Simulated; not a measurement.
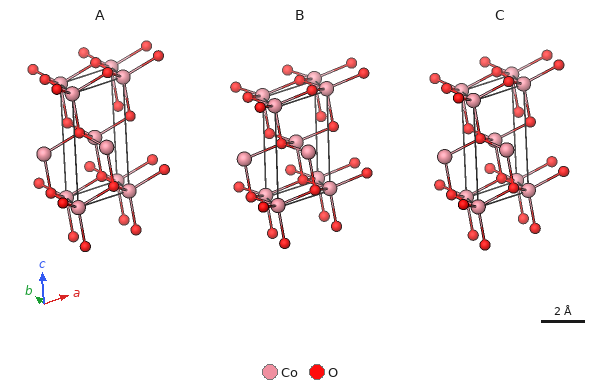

3 geometries from one relaxation of crystalline CoO (set up in R3m), in shuffled order. A ball-and-stick model of the reduced cell, seen slightly off an axis. Lengths and directions refer to the drawn axes.

Case: no spin polarisation.

All numbers below come from DFT PBE+U, scalar-relativistic, plane waves, PAW. (plane-wave cutoff 420 eV; k-point mesh 12 × 12 × 12; occupations gaussian; smearing width 0.02 eV; U Co 3.32 eV; no spin polarisation; cell and atoms relaxed; force threshold 0.01 eV/Å; at most 60 steps)

Question: Order the frames from highest to lowest energy.

Answer: A, C, B. They are steps 0, 4, 11, at +70.3 meV per atom, +14.3 meV per atom relative to the last. The largest moves relative to the cell, 0.10 Å, are those of Co and O atoms. By element the largest moves are O 0.10 Å, Co 0.10 Å. The drawn cell changes as follows: a = b 3.204 → 3.271 Å (+2.1 %), c 5.456 → 4.824 Å (−11.6 %), α 72.9° → 70.2°, β 72.9° → 70.2°; the volume changes by −9.9 %. Some distances before and after: Co–O 1.909 → 1.855 Å, Co–O 1.963 → 1.923 Å. Bond angles that change, for instance: Co–O–Co 109.6° → 100.9°, O–Co–O 109.6° → 100.9°, Co–O–Co 109.4° → 116.5°. The space group stays R3m (No. 160). Over 8 accepted moves (11 points after the start) the energy falls by 70.3 meV per atom. Largest force component: 0.21 eV/Å at the start, 0.00092 eV/Å at the end. Pressure: −13.17 GPa at the start and 0.00 GPa at the end. The line search rejected the trial step at point 6 of the run, counted from 0. At 2 points the geometry stayed and the basis and grid were re-selected for the new cell (energy shift of 1.3 meV per atom at most each time). The run may lie on a higher electronic state than the lowest, so the end point isn't shown to be the ground-state structure.

The PBE+U cell relaxation behind this (4 atoms in its input) took 9.8 min on one thread of Arm Neoverse V2, with a peak memory of 0.65 GiB. The command was `dft run input.yaml --threads 1 --pin off --max-ram 2560MiB --backend cpu --events-out ev --progress --plain --runs-dir out`. The host was shared, and the program was a development build.
